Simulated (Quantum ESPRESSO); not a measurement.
Single-point calculation, with input and output: TaN (part 3 of 3)

TaN (2 atoms in the cell); Kohn-Sham DFT of a periodic cell, PBE, DFT+U, GBRV 1.5 PBE, spin-polarised (Quantum ESPRESSO 7.5); cutoff 761.92 eV, 6×6×5 k-mesh, Gaussian smearing of 0.05 eV, collinear spins. The structure derives from an entry of the Crystallography Open Database.

What the program printed, continued:
```
     iteration # 40     ecut=    56.00 Ry     beta= 0.70
     Davidson diagonalization with overlap
     ethr =  3.68E-06,  avg # of iterations =  1.0

     negative rho (up, down):  4.975E-02 4.981E-02

     total energy              =    -161.86081790 Ry
     estimated scf accuracy    <       0.00286560 Ry

     total magnetization       =     0.04 Bohr mag/cell
     absolute magnetization    =     0.15 Bohr mag/cell

     iteration # 41     ecut=    56.00 Ry     beta= 0.70
     Davidson diagonalization with overlap
     ethr =  3.68E-06,  avg # of iterations =  1.3

     negative rho (up, down):  4.978E-02 4.984E-02

     total energy              =    -161.86144412 Ry
     estimated scf accuracy    <       0.00113699 Ry

     total magnetization       =     0.02 Bohr mag/cell
     absolute magnetization    =     0.09 Bohr mag/cell

     iteration # 42     ecut=    56.00 Ry     beta= 0.70
     Davidson diagonalization with overlap
     ethr =  3.68E-06,  avg # of iterations =  1.0

     negative rho (up, down):  4.981E-02 4.980E-02

     total energy              =    -161.86243606 Ry
     estimated scf accuracy    <       0.00104948 Ry

     total magnetization       =     0.02 Bohr mag/cell
     absolute magnetization    =     0.09 Bohr mag/cell

     iteration # 43     ecut=    56.00 Ry     beta= 0.70
     Davidson diagonalization with overlap
     ethr =  3.68E-06,  avg # of iterations =  1.1

     negative rho (up, down):  4.980E-02 4.976E-02

     total energy              =    -161.86284067 Ry
     estimated scf accuracy    <       0.00013712 Ry

     total magnetization       =     0.02 Bohr mag/cell
     absolute magnetization    =     0.04 Bohr mag/cell

     iteration # 44     ecut=    56.00 Ry     beta= 0.70
     Davidson diagonalization with overlap
     ethr =  7.62E-07,  avg # of iterations =  1.0

     negative rho (up, down):  4.980E-02 4.977E-02

     total energy              =    -161.86286623 Ry
     estimated scf accuracy    <       0.00004488 Ry

     total magnetization       =     0.01 Bohr mag/cell
     absolute magnetization    =     0.02 Bohr mag/cell

     iteration # 45     ecut=    56.00 Ry     beta= 0.70
     Davidson diagonalization with overlap
     ethr =  2.49E-07,  avg # of iterations =  1.4

     negative rho (up, down):  4.982E-02 4.981E-02

     total energy              =    -161.86285717 Ry
     estimated scf accuracy    <       0.00001789 Ry

     total magnetization       =    -0.01 Bohr mag/cell
     absolute magnetization    =     0.01 Bohr mag/cell

     iteration # 46     ecut=    56.00 Ry     beta= 0.70
     Davidson diagonalization with overlap
     ethr =  9.94E-08,  avg # of iterations =  2.0

     negative rho (up, down):  4.982E-02 4.982E-02

     total energy              =    -161.86291655 Ry
     estimated scf accuracy    <       0.00000364 Ry

     total magnetization       =     0.01 Bohr mag/cell
     absolute magnetization    =     0.01 Bohr mag/cell

     iteration # 47     ecut=    56.00 Ry     beta= 0.70
     Davidson diagonalization with overlap
     ethr =  2.02E-08,  avg # of iterations =  2.0

     negative rho (up, down):  4.982E-02 4.982E-02

     Magnetic moment per site  (integrated on atomic sphere of radius R)
     atom   1 (R=0.313)  charge=  8.8835  magn=  0.0021
     atom   2 (R=0.313)  charge=  5.0210  magn= -0.0000

     End of self-consistent calculation

     =================== HUBBARD OCCUPATIONS ===================
     ------------------------ ATOM    1 ------------------------
     Tr[ns(  1)] (up, down, total) =   1.78500  1.78085  3.56585
     Atomic magnetic moment for atom   1 =   0.00414
     SPIN  1
     eigenvalues:
       0.258  0.258  0.397  0.399  0.473
     eigenvectors (columns):
      -0.000  0.000 -0.000  0.001  1.000
      -0.697  0.717  0.000  0.000 -0.000
       0.717  0.697  0.000 -0.000  0.000
       0.000 -0.001  0.725  0.688 -0.001
       0.000  0.000 -0.688  0.725 -0.001
     occupation matrix ns (before diag.):
       0.473 -0.000  0.000 -0.000 -0.000
      -0.000  0.258  0.000  0.000  0.000
       0.000  0.000  0.258  0.000 -0.000
      -0.000  0.000  0.000  0.398  0.001
      -0.000  0.000 -0.000  0.001  0.398
     SPIN  2
     eigenvalues:
       0.258  0.258  0.393  0.398  0.474
     eigenvectors (columns):
       0.000  0.000 -0.002 -0.003 -1.000
      -0.629  0.778  0.000 -0.000 -0.000
      -0.778 -0.629 -0.000 -0.000 -0.000
      -0.000 -0.000  0.756 -0.654  0.000
      -0.000 -0.000  0.654  0.756 -0.003
     occupation matrix ns (before diag.):
       0.474  0.000  0.000 -0.000  0.000
       0.000  0.258 -0.000  0.000 -0.000
       0.000 -0.000  0.258 -0.000 -0.000
      -0.000  0.000 -0.000  0.395 -0.002
       0.000 -0.000 -0.000 -0.002  0.396

     Number of occupied Hubbard levels =    3.5659

     Number of k-points >= 100: set verbosity='high' to print the bands.

     the Fermi energy is    20.6402 ev

!    total energy              =    -161.86292355 Ry
     estimated scf accuracy    <       0.00000019 Ry
     smearing contrib. (-TS)   =      -0.00005627 Ry
     internal energy E=F+TS    =    -161.86286728 Ry

     The total energy is F=E-TS. E is the sum of the following terms:
     one-electron contribution =      -6.41744390 Ry
     hartree contribution      =      15.05503760 Ry
     xc contribution           =     -47.78869447 Ry
     ewald contribution        =    -123.03836895 Ry
     Hubbard energy            =       0.32660245 Ry

     total magnetization       =     0.00 Bohr mag/cell
     absolute magnetization    =     0.01 Bohr mag/cell

     convergence has been achieved in  47 iterations

     negative rho (up, down):  4.982E-02 4.982E-02

     Forces acting on atoms (cartesian axes, Ry/au):

     atom    1 type  1   force =    -0.00008207    0.00002824   -0.00002492
     atom    2 type  2   force =     0.00008207   -0.00002824    0.00002492

     Total force =     0.000128     Total SCF correction =     0.000203
     SCF correction compared to forces is large: reduce conv_thr to get better values

=------------------------------------------------------------------------------=
   JOB DONE.
=------------------------------------------------------------------------------=
```

File start.out:
```
[... set-up as in the main run ...]
     Self-consistent Calculation

     iteration #  1     ecut=    56.00 Ry     beta= 0.70
     Davidson diagonalization with overlap
     ethr =  1.00E-02,  avg # of iterations =  3.7

     =================== HUBBARD OCCUPATIONS ===================
     ------------------------ ATOM    1 ------------------------
     Tr[ns(  1)] (up, down, total) =   1.89349  1.13785  3.03134
     Atomic magnetic moment for atom   1 =   0.75564
     SPIN  1
     eigenvalues:
       0.255  0.255  0.460  0.460  0.463
     eigenvectors (columns):
       0.000  0.000 -0.000 -0.000  1.000
      -0.548 -0.837  0.000  0.000  0.000
      -0.837  0.548  0.000  0.000  0.000
      -0.000 -0.000 -0.975 -0.220 -0.000
       0.000  0.000 -0.220  0.975  0.000
     occupation matrix ns (before diag.):
       0.463  0.000  0.000 -0.000  0.000
       0.000  0.255 -0.000 -0.000  0.000
       0.000 -0.000  0.255 -0.000 -0.000
      -0.000 -0.000 -0.000  0.460 -0.000
       0.000  0.000 -0.000 -0.000  0.460
     SPIN  2
     eigenvalues:
       0.164  0.164  0.236  0.236  0.338
     eigenvectors (columns):
       0.000 -0.000 -0.000  0.000  1.000
      -0.701  0.713 -0.000 -0.000  0.000
      -0.713 -0.701 -0.000 -0.000 -0.000
       0.000  0.000 -0.677  0.736 -0.000
       0.000  0.000 -0.736 -0.677 -0.000
     occupation matrix ns (before diag.):
       0.338  0.000 -0.000 -0.000 -0.000
       0.000  0.164 -0.000 -0.000  0.000
      -0.000 -0.000  0.164  0.000  0.000
      -0.000 -0.000  0.000  0.236 -0.000
      -0.000  0.000  0.000 -0.000  0.236

     Number of occupied Hubbard levels =    3.0313

     negative rho (up, down):  4.991E-02 4.848E-02

     Magnetic moment per site  (integrated on atomic sphere of radius R)
     atom   1 (R=0.313)  charge=  8.5831  magn=  0.3730
     atom   2 (R=0.313)  charge=  5.6452  magn= -0.1334

[... levels at each k point ...]
     the Fermi energy is    21.3702 ev

!    total energy              =    -161.51375985 Ry
     estimated scf accuracy    <       0.53150994 Ry
     smearing contrib. (-TS)   =      -0.00005544 Ry
     internal energy E=F+TS    =    -161.51370441 Ry

     The total energy is F=E-TS. E is the sum of the following terms:
     one-electron contribution =      -6.20483656 Ry
     hartree contribution      =      15.43140656 Ry
     xc contribution           =     -47.99357312 Ry
     ewald contribution        =    -123.03836895 Ry
     Hubbard energy            =       0.29166766 Ry

     total magnetization       =     0.60 Bohr mag/cell
     absolute magnetization    =     0.89 Bohr mag/cell

     convergence has been achieved in   1 iterations

=------------------------------------------------------------------------------=
   JOB DONE.
=------------------------------------------------------------------------------=
```

File occup.txt:
```
 0.5464 -0.1488  0.3955  0.1990 -0.1723
-0.1488  0.4655  0.1372 -0.4191 -0.1795
 0.3955  0.1372  0.4274 -0.0662 -0.2552
 0.1990 -0.4191 -0.0662  0.3858  0.1316
-0.1723 -0.1795 -0.2552  0.1316  0.1749
 0.0000  0.0000  0.0000  0.0000  0.0000
 0.0000  0.0000  0.0000  0.0000  0.0000
 0.0000  0.0000  0.0000  0.0000  0.0000
 0.0000  0.0000  0.0000  0.0000  0.0000
 0.0000  0.0000  0.0000  0.0000  0.0000
 0.0000  0.0000  0.0000  0.0000  0.0000
 0.0000  0.0000  0.0000  0.0000  0.0000
 0.0000  0.0000  0.0000  0.0000  0.0000
 0.0000  0.0000  0.0000  0.0000  0.0000
 0.0000  0.0000  0.0000  0.0000  0.0000
 0.0000  0.0000  0.0000  0.0000  0.0000
 0.0000  0.0000  0.0000  0.0000  0.0000
 0.0000  0.0000  0.0000  0.0000  0.0000
 0.0000  0.0000  0.0000  0.0000  0.0000
 0.0000  0.0000  0.0000  0.0000  0.0000
```

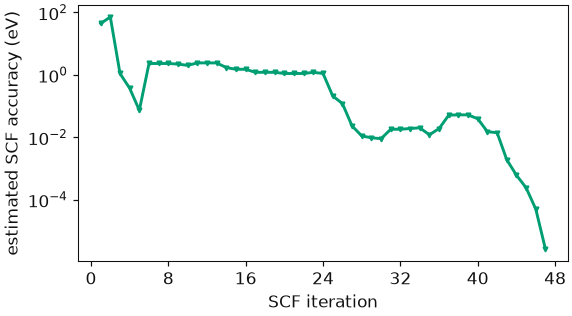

*Convergence of the self-consistent field: estimated SCF accuracy against the iteration.*

The field takes 47 iterations in all.

The run was set up as follows.

The input:
```
&CONTROL
  calculation = 'scf'
  prefix = 'pwscf'
  outdir = './tmp'
  pseudo_dir = './pseudo'
  tprnfor = .true.
  disk_io = 'nowf'
/
&SYSTEM
  ibrav = 0
  nat = 2
  ntyp = 2
  ecutwfc = 56
  ecutrho = 448
  nbnd = 18
  occupations = 'smearing'
  smearing = 'gaussian'
  degauss = 0.00367493
  nspin = 2
  starting_magnetization(1) = 0.1538
  starting_magnetization(2) = 0
  nosym = .true.
/
&ELECTRONS
  conv_thr = 5d-07
  electron_maxstep = 100
  mixing_beta = 0.7
  mixing_ndim = 20
  startingpot = 'file'
  mixing_fixed_ns = 5
/
ATOMIC_SPECIES
Ta   180.9479 ta_pbe_v1.uspp.F.UPF
N     14.0070 n_pbe_v1.2.uspp.F.UPF
CELL_PARAMETERS angstrom
   2.9380011100    0.0000000000    0.0000000000
  -1.4690005500    2.5443836000    0.0000000000
   0.0000000000    0.0000000000    2.8830022100
ATOMIC_POSITIONS crystal
Ta     0.3333333333    0.6666666667    0.5000000000
N      0.0000000000    0.0000000000    0.0000000000
K_POINTS automatic
6 6 5 0 0 0
HUBBARD {ortho-atomic}
U Ta-5d 4.0
```

File start.in:
```
&CONTROL
  calculation = 'scf'
  prefix = 'pwscf'
  outdir = './tmp'
  pseudo_dir = './pseudo'
  disk_io = 'nowf'
/
&SYSTEM
  ibrav = 0
  nat = 2
  ntyp = 2
  ecutwfc = 56
  ecutrho = 448
  nbnd = 18
  occupations = 'smearing'
  smearing = 'gaussian'
  degauss = 0.00367493
  nspin = 2
  starting_magnetization(1) = 0.1538
  starting_magnetization(2) = 0
  nosym = .true.
/
&ELECTRONS
  conv_thr = 5d-07
  electron_maxstep = 1
  mixing_beta = 0.7
  mixing_ndim = 20
  scf_must_converge = .false.
/
ATOMIC_SPECIES
Ta   180.9479 ta_pbe_v1.uspp.F.UPF
N     14.0070 n_pbe_v1.2.uspp.F.UPF
CELL_PARAMETERS angstrom
   2.9380011100    0.0000000000    0.0000000000
  -1.4690005500    2.5443836000    0.0000000000
   0.0000000000    0.0000000000    2.8830022100
ATOMIC_POSITIONS crystal
Ta     0.3333333333    0.6666666667    0.5000000000
N      0.0000000000    0.0000000000    0.0000000000
K_POINTS automatic
6 6 5 0 0 0
HUBBARD {ortho-atomic}
U Ta-5d 4.0
```

Launch command:
```bash
OMP_NUM_THREADS=1 mpirun -n 2 pw.x -nk 2 -in start.in > start.out
cp occup.txt tmp/pwscf.save/occup.txt
OMP_NUM_THREADS=1 mpirun -n 2 pw.x -nk 2 -in pw.in > pw.out
```

Results in brief:

- outcome: converged
- space group (tolerance 0.01 Å): P-6m2 (187)
- electrons treated: 18
- free energy: −2202.2573 eV
- Fermi energy: 20.640 eV
- gap on the k-point mesh: none (metallic)
- net moment of the cell: 0.00 μB
- integrated absolute moment: 0.01 μB
- largest force (length of the vector): 0.002 eV/Å
- hardware: 2 threads of Arm Neoverse V2, 24 GiB of memory available, shared host
- wall time: 1.7 min (CPU time 3.4 min)
- peak memory: 0.36 GiB

Notes:

Notes on the run: SCF correction compared to forces is large; negative rho. Points of doubt noted for this run: coarse mesh. Spin–orbit coupling is left out, which matters for Ta.
